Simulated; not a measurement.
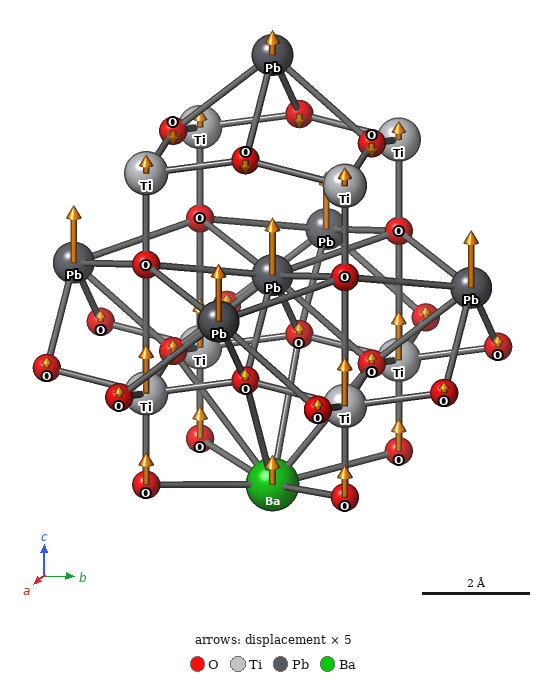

This is a relaxation of an interface cell of composition BaTi2PbO6. The starting structure is drawn; orange arrows show the displacements (the part carried along by the change of the cell is left out), magnified 5 times.

Style: ball-and-stick. Shown: the atoms within 5.0 Å of the atom that moves most (axes of the cell of the calculation (origin shifted)), slightly off an axis.

Case: coherent stack.

Method: DFT PBEsol, scalar-relativistic, plane waves, PAW. Set-up: plane-wave cutoff 420 eV; k-point mesh 7 × 7 × 1; occupations gaussian; smearing width 0.02 eV; no spin polarisation; cell relaxed at fixed a, b, gamma; force threshold 0.02 eV/Å; at most 70 steps.

### What happened in the run?

After 9 accepted moves (10 points after the start) the energy has fallen by 0.866 eV per cell of the calculation. The largest force component goes from 2 to 0.01 eV/Å. The pressure goes from 2.50 to 2.55 GPa. The SCF was repeated once at an unchanged geometry on a basis and grid sized afresh for the cell, which shifted the energy by 13.7 meV per cell of the calculation at most. The largest move relative to the cell is that of a Pb atom, 0.22 Å along +c. Largest moves by element: Pb 0.22 Å, Ti 0.19 Å, O 0.18 Å, Ba 0.12 Å. Cell: a = b unchanged at 3.863 Å, c 25.354 → 25.075 Å (−1.1 %). Volume −1.1 %. Near-neighbour distances that change, for instance: O–Ti 2.486 → 2.256 Å, O–Pb 2.497 → 2.602 Å, Ba–O 3.123 → 3.047 Å, O–Ti 1.763 → 1.827 Å. Among the angles between lasting bonds that change: O–Ti–O 158.2° → 166.9°, Ti–O–Ti 158.2° → 166.9°, Ti–O–Ti 158.2° → 165.9°.

Cost: the PBEsol cell relaxation behind this (30 atoms in its input) needed 4.4 min of wall time on 4 threads of Intel Xeon Platinum 8259CL (Skylake/Cascade Lake), with a peak memory of 1.8 GiB. Launch command: `dft run input.yaml --threads 4 --pin off --max-ram 10240MiB --backend cpu --events-out ev --progress --plain --runs-dir out`. The host was shared with other jobs. The program was a development build.
